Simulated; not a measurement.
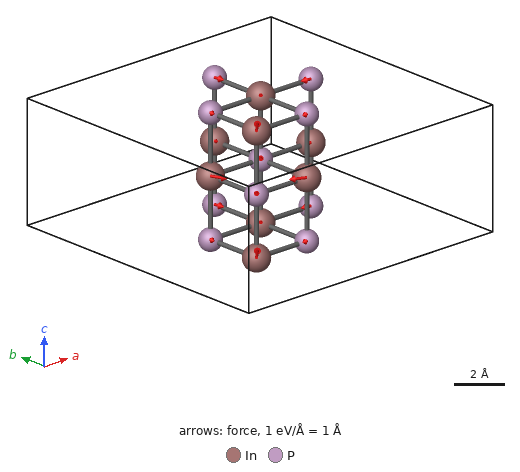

Starting geometry of a wire of composition InP with the computed forces as red arrows. The picture is a ball-and-stick view of the cell of the calculation, with the vacuum cut short, seen from a free direction.

Case: wire along [0 0 1], 12 atoms a period.

Computed with an electronic-structure code, DFT PBEsol, scalar-relativistic, plane waves, PAW.

The input:
```yaml
crystal:
  lattice:
    - [14.5, 0.0, 0.0]
    - [0.0, 14.8, 0.0]
    - [0.0, 0.0, 5.4591339208]
  atoms:
    - { symbol: In, position: [0.5, 0.5, 0.0] }
    - { symbol: P, position: [0.3117540027, 0.5, 0.0] }
    - { symbol: P, position: [0.6882459973, 0.5, 0.0] }
    - { symbol: In, position: [0.5, 0.3155698, 0.5] }
    - { symbol: In, position: [0.5, 0.6844302, 0.5] }
    - { symbol: P, position: [0.3117540027, 0.3155698, 0.5] }
    - { symbol: In, position: [0.3117540027, 0.5, 0.5] }
    - { symbol: In, position: [0.6882459973, 0.5, 0.5] }
    - { symbol: P, position: [0.5, 0.5, 0.5] }
    - { symbol: In, position: [0.3117540027, 0.3155698, 0.0] }
    - { symbol: P, position: [0.5, 0.3155698, 0.0] }
    - { symbol: P, position: [0.5, 0.6844302, 0.0] }
basis:
  ecutwfc: 420
kpoints:
  mp_grid: { grid: [1, 1, 10] }
hamiltonian:
  xc: pbesol
scf:
  occupations: { method: gaussian, width: 0.05 }
output:
  forces: true
  stress: true
  eigenvalues: true
  populations: true
  write_density: true
  write_potential: true
  elf: true
  volumetric_format: npy
relax:
  adjacent_minimum: "off"
  f_tol: 0.02
  max_steps: 45
  cell: { fix: [a, b, alpha, beta, gamma], stress_tol: 0.03 }
```

Run as
```bash
dft run input.yaml --threads 4 --pin off --max-ram 11264MiB --backend cpu --events-out ev --progress --plain --runs-dir out
```

Q: What follows when this structure is relaxed?

A: It isn't relaxed: the largest force vector, on In10, is 1.00 eV/Å. The final displacements have little in common with the starting forces (cosine between the two patterns 0.24). P12 moves most relative to the layer's centre: 1.61 Å. By element the largest moves are P 1.61 Å, In 0.80 Å. Along the periodic axis the drawn cell goes c 5.459 → 4.919 Å (−9.9 %). Near-neighbour distances that change, for instance: P3–P12 3.860 → 2.107 Å, In1–P3 2.730 → 3.594 Å, In5–P9 2.730 → 2.973 Å, In1–P9 2.730 → 2.549 Å. New bonds form: P3–P12 (3.86 → 2.11 Å). Bonds break: In1–P3 (2.73 → 3.59 Å). Among the angles between lasting bonds that change: P11–In1–P12 180.0° → 107.5°, P12–In5–P12 180.0° → 115.7°, In5–P12–In5 180.0° → 115.7°. Over 21 accepted moves (24 points after the start) the energy falls by 3.056 eV per cell of the calculation. Largest force component: 0.7 eV/Å at the start, 0.013 eV/Å at the end. The line search rejected the trial steps at points 6, 11 of the run, counted from 0. At 1 point the geometry stayed and the basis and grid were re-selected for the new cell (energy shift of 4.6 meV per cell of the calculation at most each time). The run took 10 min on 4 threads of AMD EPYC 7R43 64-Core Processor (Zen 3), on a shared host, peak memory 2 GiB.
